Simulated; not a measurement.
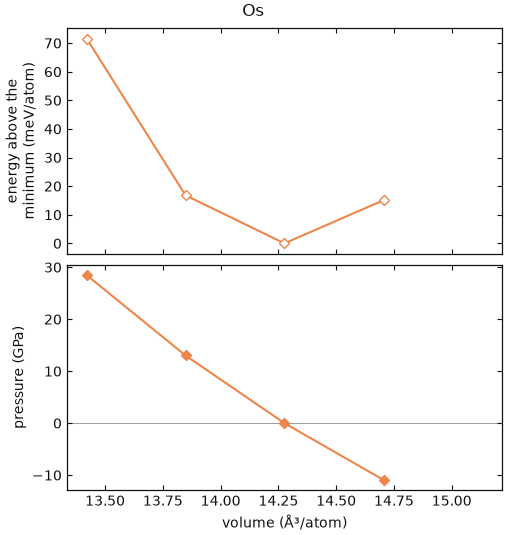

Plotted: energy above the minimum and pressure against volume for Os, space group P6_3/mmc (No. 194).

Cell as given: a = 2.753 Å, b = 2.753 Å, c = 4.351 Å, α = 90.00°, β = 90.00°, γ = 120.00°; 2 atoms.

Method: third-order Birch-Murnaghan fit to density functional energies at scaled volumes of the given relaxed cell, shape and atoms relaxed at each volume (as far as symmetry leaves them free); energies count from the fitted minimum; plane waves with PAW datasets, Γ-centred k mesh. Level: PBE, no spin polarisation.

wave cutoff 420 eV; k mesh 18×18×10; occupations Gaussian; smearing width 0.1 eV.

The point at volume 15.133 Å³/atom is left out of the plot. What does the calculation give there?

```
volume (Å³/atom)  energy above the minimum (meV/atom)  pressure (GPa)
          15.133                                 57.0          -20.09
```

Timing: 5 of the runs behind this (inputs of 2 atoms) took 17 to 20 s of wall time each (median 19 s), on one thread of Arm Neoverse V2 or Intel Xeon Platinum 8488C (Sapphire Rapids). The hosts were shared, so the times are rough. The program was a development build.
